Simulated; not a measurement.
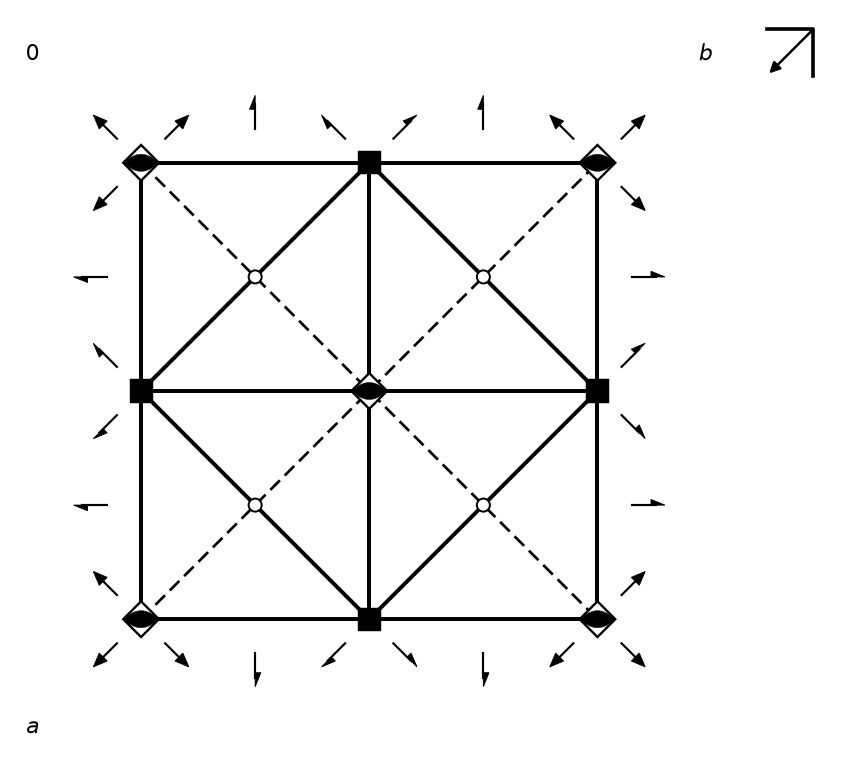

Symmetry elements of a space group, projected down c, computed from the operations of a computed or model structure of composition FeS.

Symbols follow the International Tables: origin at the upper left, the third axis towards the viewer; heavy, dashed, dotted, dash-dotted and dash-dot-dot lines are mirror, in-plane glide, out-of-plane glide, diagonal (n; with arrows d) and double (e) glide planes seen edge on; arrows at the rim are 2 (full head) and 2₁ (half head) axes in the plane; the corner sign is a plane parallel to the page; fractions are heights. Handed screw axes carry their printed symbol instead of tails.

### Give the Hermann–Mauguin symbol and number.

No. 129, P4/nmm, origin choice 1; primitive tetragonal, point group 4/mmm, 16 general positions a cell.

### List the elements shown.

−4 axes along c at (0, 0; inversion point at height 0), (1/2, 1/2; inversion point at height 0); 4 axes along c at (0, 1/2), (1/2, 0); inversion centres at (1/4, 1/4), (1/4, 3/4), (3/4, 1/4), (3/4, 3/4); in-plane glide planes holding c and [1 1 0] or [−1 1 0]; mirror planes holding c and [1 1 0] or [−1 1 0]; mirror planes normal to a, at x = 0, 1/2; mirror planes normal to b, at y = 0, 1/2; an n glide plane normal to c at height 0; 2 axes along [1 1 0] at height 0; 2 axes along [−1 1 0] at height 0; 2₁ axes along [1 1 0] at height 0; 2₁ axes along [−1 1 0] at height 0; 2₁ axes along a at height 0; 2₁ axes along b at height 0. Heights repeat every half period; positions are (a, b) fractions, modulo 1.

Timing: a run of the PBE+D3(BJ) cell relaxation behind this (4 atoms in its input) took 36 s of wall time on one thread of Intel Xeon Platinum 8559C (Emerald Rapids). Launch command: `dft run input.yaml --threads 1 --pin off --max-ram 2560MiB --backend cpu --events-out ev --progress --plain --runs-dir out`. The host was shared, so the time is rough. The program was a development build.
